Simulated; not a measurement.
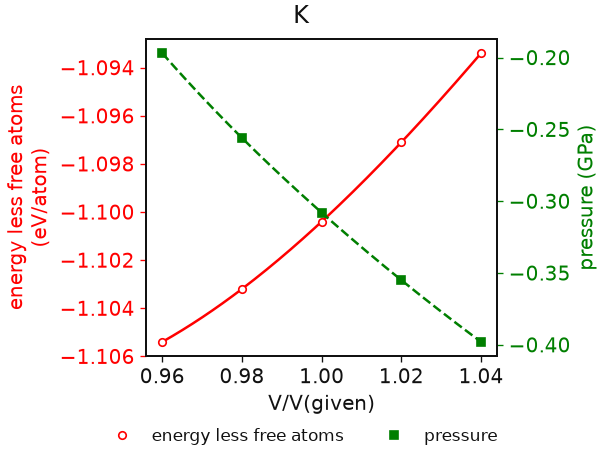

The figure shows the energy less free atoms and pressure against V/V(given) for K, space group Im-3m (No. 229).

Cell as given: a = 4.672 Å, b = 4.672 Å, c = 4.672 Å, α = 109.47°, β = 109.47°, γ = 109.47°; 1 atom.

Computed with an electronic-structure code: periodic Kohn-Sham DFT of a crystal at fixed atoms, scaled to the stated factor times the given cell; pressure positive in compression, energy less spherical unpolarised free atoms. Level: PBEsol.

method all-electron LAPW; relativity scalar; k mesh 10×10×10; occupations Fermi–Dirac; smearing width 0.05 eV; basis error target 0.5 (meV/atom); nucleus Gaussian.

V(given) is 78.52 Å³/atom.

What does the energy less free atoms do across the range?

It rises from −1.1054 eV/atom at V/V(given) 0.96 to −1.0934 eV/atom at 1.04.

What does the pressure do across the range?

It falls from −0.197 GPa at V/V(given) 0.96 to −0.398 GPa at 1.04.

Note: the volumes run don't bracket the minimum of the energy, so any equilibrium value is extrapolated.

Run times: 5 timed runs behind this took 2.2 to 3.6 s of wall time each (median 2.6 s), on one thread (processor not recorded). Launch command: `dft run input.yaml --threads 1 --pin off --max-ram 2048MiB --backend cpu --events-out ev --progress --plain --runs-dir out`. The program was a development build.
